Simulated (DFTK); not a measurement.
System: SnS₂.

Input

```
using DFTK
using PseudoPotentialData
using Unitful, UnitfulAtomic
using LinearAlgebra, Printf
include("save.jl")
disable_threading()

# lattice vectors are the columns
lattice = austrip(1u"Å") * [  3.6758468805  -1.8379234402            0.0;
                      0.0   3.1833767789            0.0;
                      0.0            0.0    12.33894862]
symbols   = [:Sn, :Sn, :S, :S, :S, :S]
positions = [[0.6666666667, 0.3333333333, 0.12501007],
             [0.3333333333, 0.6666666667, 0.62501007],
             [0.0, 0.0, 0.50658781],
             [0.0, 0.0, 0.00658781],
             [0.3333333333, 0.6666666667, 0.24340412],
             [0.6666666667, 0.3333333333, 0.74340412]]
pseudopotentials = PseudoFamily("dojo.nc.sr.pbesol.v0_4_1.standard.upf")
elements = Dict(s => ElementPsp(s, pseudopotentials) for s in unique(symbols))
atoms    = [elements[s] for s in symbols]

build_model(lattice, positions; symmetries=true) =
    model_DFT(lattice, atoms, positions;
              functionals=PBEsol(),
              temperature=austrip(0.05u"eV"),
              smearing=Smearing.FermiDirac(),
              symmetries)
Ecut  = 36.0  # hartree
kgrid = [8, 8, 3]
tol   = 1e-6
to_GPa = ustrip(uconvert(u"GPa", 1u"hartree/bohr^3"))

model = build_model(lattice, positions)
basis = PlaneWaveBasis(model; Ecut, kgrid)
display(basis)
scfres = self_consistent_field(basis;
                               tol,
                               nbandsalg=AdaptiveBands(model; n_bands_converge=33))
display(scfres.energies)
@printf "Fermi level: %.6f eV\n" ustrip(auconvert(u"eV", something(scfres.εF, NaN)))
forces = compute_forces_cart(scfres)
println("Forces (eV/Å)")
for (s, f) in zip(symbols, forces)
    @printf "%-3s %12.6f %12.6f %12.6f\n" s ustrip.(auconvert.(u"eV/Å", f))...
end
stress = compute_stresses_cart(scfres)
println("Stress (GPa)")
display(round.(stress * to_GPa; digits=4))
println("Levels at the first k-point (eV): ", round.(ustrip.(auconvert.(u"eV", scfres.eigenvalues[1][1:scfres.n_bands_converge])); digits=4))
save_scf!(scfres; forces, stress)
```

Run with:

```sh
julia --threads=1 run.jl
```

Below, planes, directions and counts refer to the conventional cell (a = 3.68 Å, b = 3.68 Å, c = 12.34 Å, α = 90.00°, β = 90.00°, γ = 120.00°).

Space group P6₃mc; a cell that goes back to a database of computed crystals (as listed there, or changed since), not necessarily the ambient phase.

These are results of Kohn-Sham DFT of a periodic cell, PBEsol, dojo.nc.sr.PBEsol.v0_4_1.standard.upf in DFTK 0.8.2, not measurements.

> Predict the valence pseudo-density between the atoms.

Sn–S (2.58 Å): ρ at the midpoint is about 0.44 e/Å³.

> Metal or insulator at this level of theory?

It is gapped, with a Kohn–Sham gap of 1.3 eV at the computed k-points (the band edges may lie off the mesh, which would make the gap smaller).

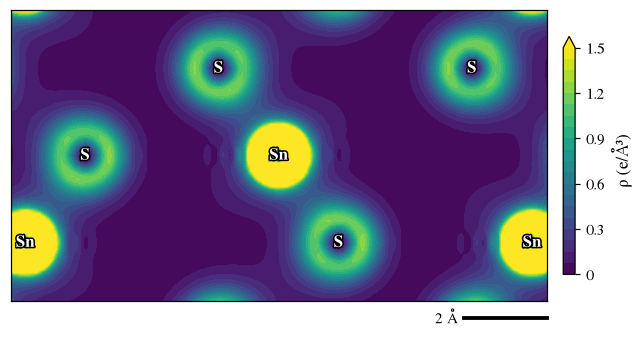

Computed valence pseudo-density on the (110) plane of the conventional cell. 

The density is the valence pseudo-density of a pseudopotential calculation; it isn't the true density close to the nuclei.

Cost: the PBEsol single point behind this (6 atoms in its input) took 11 min of wall time on one thread of Intel Xeon Platinum 8259CL (Skylake/Cascade Lake). The host was shared, so the time is rough.
